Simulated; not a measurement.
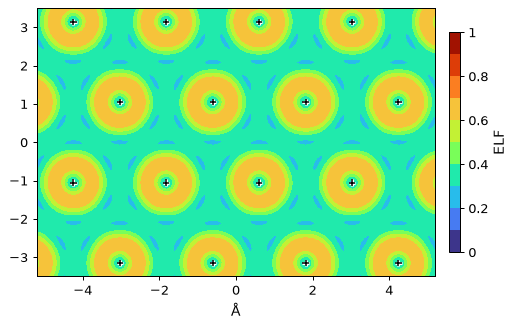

The ELF on a plane through atoms (crosses mark nuclei in the plane).

Computed with DFT r2SCAN, scalar-relativistic, plane waves, PAW.

Candidates:
A. Ir, a = 2.42 Å, b = 2.42 Å, c = 8.37 Å, α = 90.00°, β = 90.00°, γ = 120.00°. Space group R-3m; computed pressure about 65 GPa in this cell; computed without spin polarisation.
B. Al$_{3}$Cu, a = 2.78 Å, b = 2.78 Å, c = 7.51 Å, α = 90.00°, β = 90.00°, γ = 90.00°. Space group P4/mmm; a cell that goes back to a database of computed crystals (as listed there, or changed since), not necessarily the ambient phase; computed without spin polarisation.
C. Ta$_{4}$C$_{3}$, a = 4.42 Å, b = 4.42 Å, c = 4.42 Å, α = 90.00°, β = 90.00°, γ = 90.00°. Space group Pm-3m; a cell that goes back to a database of computed crystals (as listed there, or changed since), not necessarily the ambient phase.

> Which candidate gave the map?

Candidate A: Ir on the (001) plane of the conventional cell, which holds Ir. Ir–Ir (2.42 Å): the ELF is about 0.35 at the midpoint.

Wall time of the runs: r2SCAN cell relaxation (7 atoms), 29 s on 2 threads of virtual AMD Turin (Zen 5); r2SCAN single point (2 runs), 36 s to 1.8 min each on one thread of Arm Neoverse V1. This isn't a like-for-like benchmark. The hosts were shared with other jobs. The program was a development build.
